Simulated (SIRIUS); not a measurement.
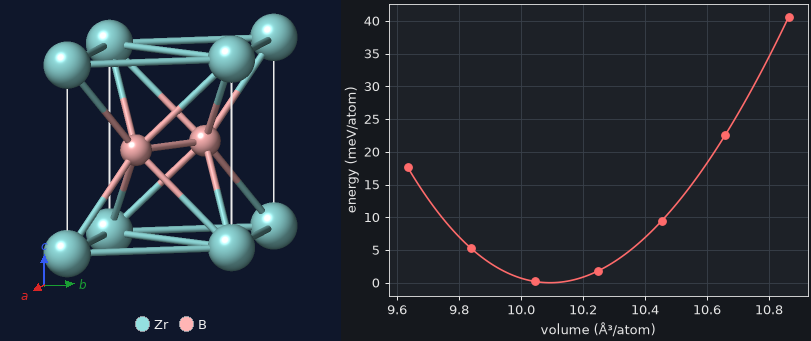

Plotted: energy against volume for ZrB₂, space group P6/mmm (No. 191). The conventional cell is drawn beside the plot.

Cell as given: a = 3.170 Å, b = 3.170 Å, c = 3.533 Å, α = 90.00°, β = 90.00°, γ = 120.00°; 3 atoms.

Method: plane-wave DFT, no spin polarisation; energies at scaled volumes of the given cell, shape and fractions fixed, counted from the fit's minimum, third-order Birch-Murnaghan fit (SIRIUS 7.12.0). Level: PBEsol.

| setting | value |
| --- | --- |
| k mesh | 10×10×8 |
| occupations | Fermi–Dirac |
| smearing width | 0.05 eV |
| potentials | dojo sr pbesol 0.4.1 standard |
| wave cutoff | 1054 eV |
| density cutoff | 4214 eV |

This calculation gives: equilibrium volume 10.09 Å³/atom and bulk modulus 250 GPa.

Now Zr is replaced by Ti on all its sites, which gives TiB₂ in the same structure. The second calculation uses wave cutoff 1151.586 eV. Predict the effect.

The equilibrium volume falls from 10.09 to 8.40 Å³/atom (−17 %) and the bulk modulus rises from 250 to 266 GPa (+6.4 %).

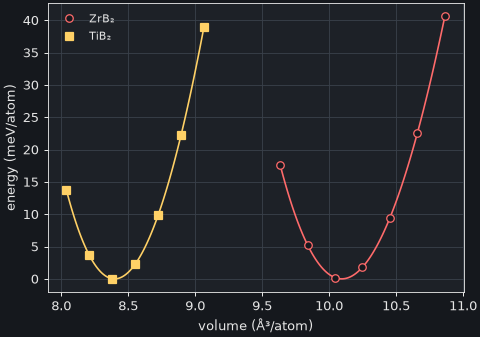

The two results together.

For both, limits of the calculation: the atomic fractions, and in a volume scan the shape, are frozen while scaling, which makes layered, chain and framework solids too stiff.

V0 and the bulk modulus come from third-order Birch–Murnaghan fits.

Cost: of two timed runs behind this (PBEsol equation of state; inputs of 3 atoms), the shorter took 4 min of wall time and the longer 6.6 min, on one thread of Arm Neoverse V1 or Intel Xeon 6975P-C (Granite Rapids). The hosts were shared, so the times are rough.
